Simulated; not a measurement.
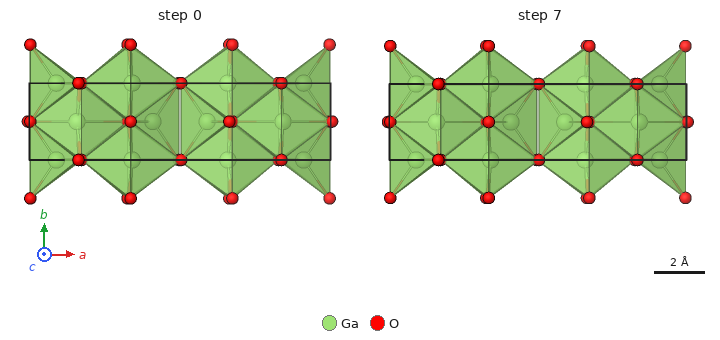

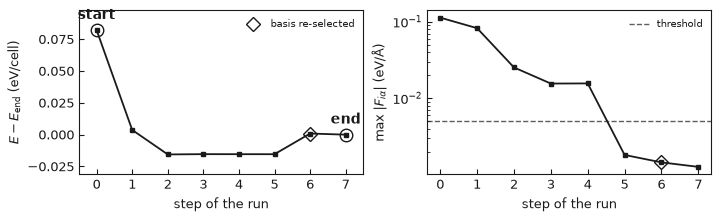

First and last geometry of a relaxation of crystalline Ga2O3 (set up in C2/m), with the history of the run. A polyhedral model of the conventional cell (2 times the calculation's cell), seen along the c axis. Lengths and directions refer to the drawn axes.

Case: relaxed again under DFT PBEsol, scalar-relativistic, plane waves, PAW.

The calculation used DFT PBEsol, scalar-relativistic, plane waves, PAW. Settings: plane-wave cutoff 420 eV; k-point mesh 10 × 10 × 6; occupations gaussian; smearing width 0.02 eV; no spin polarisation; cell and atoms relaxed; force threshold 0.005 eV/Å; at most 50 steps.

> What do the curves and the structures tell?

The run was cut off at its time limit before it had confirmed the relaxation, so the last structure need not be the relaxed one. The largest moves relative to the cell, 0.021 Å, are those of O atoms. By element the largest moves are O 0.021 Å, Ga 0.007 Å. The drawn cell changes as follows: a 12.455 → 12.279 Å (−1.4 %), b 3.084 → 3.047 Å (−1.2 %), c 5.878 → 5.811 Å (−1.1 %); the volume changes by −3.7 %. Among the contacts that change: Ga–O 2.108 → 2.077 Å, Ga–O 1.971 → 1.943 Å, Ga–O 2.042 → 2.016 Å, Ga–O 1.895 → 1.873 Å. The space group stays C2/m (No. 12). Over 6 accepted moves (7 points after the start) the energy falls by 82.2 meV per cell of the calculation. Largest force component: 0.11 eV/Å at the start, 0.0013 eV/Å at the end. The pressure goes from −6.46 to −0.01 GPa. The SCF was repeated once at an unchanged geometry on a basis and grid sized afresh for the cell, which shifted the energy by 16.2 meV per cell of the calculation at most. Cost: 9.6 min on 2 threads of Intel(R) Xeon(R) Processor @ 2.50GHz (Skylake/Cascade Lake), on a shared host, peak memory 0.95 GiB.
